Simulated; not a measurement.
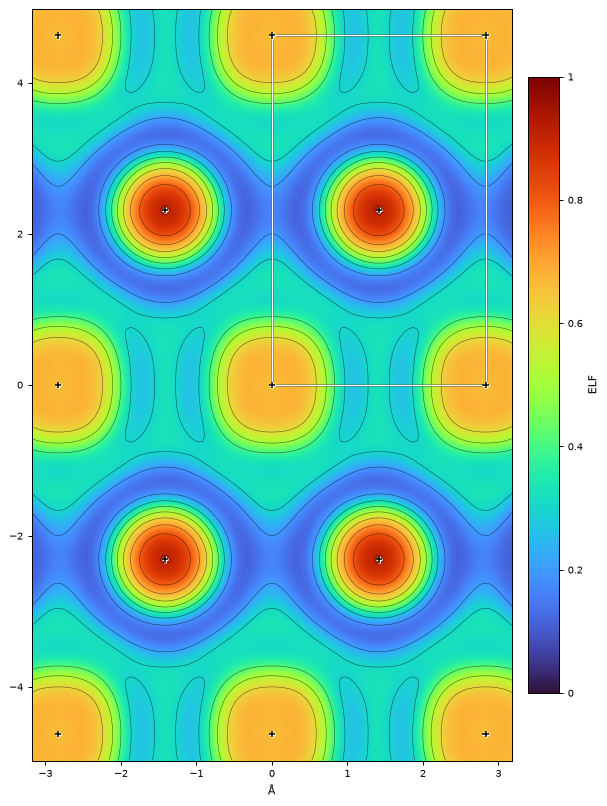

The electron localisation function on a plane through atoms (crosses mark nuclei in the plane).

Level of theory: Kohn-Sham DFT of a periodic cell, r2SCAN, built-in PAW.

Candidates:
A. Pb, a = 3.48 Å, b = 3.48 Å, c = 5.59 Å, α = 90.00°, β = 90.00°, γ = 120.00°. Space group P6₃/mmc; computed pressure about 3 GPa in this cell.
B. MnPt, a = 2.83 Å, b = 2.83 Å, c = 3.66 Å, α = 90.00°, β = 90.00°, γ = 90.00°. Space group P4/mmm; computed pressure about 4 GPa in this cell; spin-polarised.

> Which system is this?

Candidate B: MnPt on the (101̄) plane of the conventional cell, which holds Pt and Mn. Mn–Pt (2.71 Å): the ELF is about 0.30 at the midpoint. Pt–Pt (2.83 Å): the ELF is about 0.35 at the midpoint; no shared electron pair shows on this line.

Of two timed runs behind this (r2SCAN band structure; inputs of 2 atoms), the shorter took 5.6 s of wall time and the longer 24 s, on 1 to 2 threads of Arm Neoverse V2 or Intel Xeon at 2.3 GHz. The hosts were shared, and the program was a development build.
